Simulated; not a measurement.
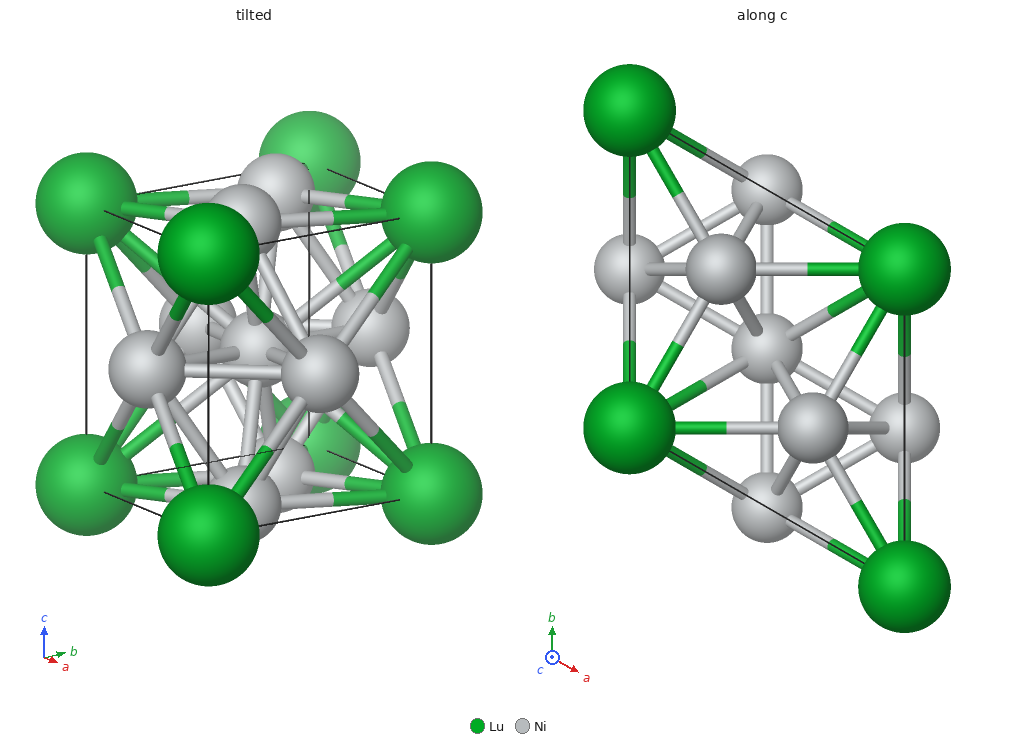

The structure above is drawn in ball-and-stick style and viewed slightly off an axis and along the c axis. Atoms at the boundary of the conventional unit cell (the box) are drawn once for each face, edge or corner they touch.

Bonds shown: Lu–Ni up to 3.20 Å, Ni–Ni up to 2.70 Å (cut-off distances).

### What is the formula unit?

LuNi5. The cell holds 1 Lu, 5 Ni, counting shared atoms by their share.

### What kind of lattice is this?

Primitive hexagonal.

### Which known structure type is this?

CaCu₅ type.

### What kind of network do the bonds form?

The bonds build a three-dimensional framework.

Origin of the cell: a structure as deposited in the Crystallography Open Database, scaled to 104.3 % of the listed volume. The picture shows the end point of a geometry optimisation with the program, DFT, PAW plane waves, PBE, spin-orbit.

The run behind this (6 atoms in its input) took 3.3 min (wall time) on 2 threads of Arm Neoverse V2. The host was shared with other jobs. The program was a development build.
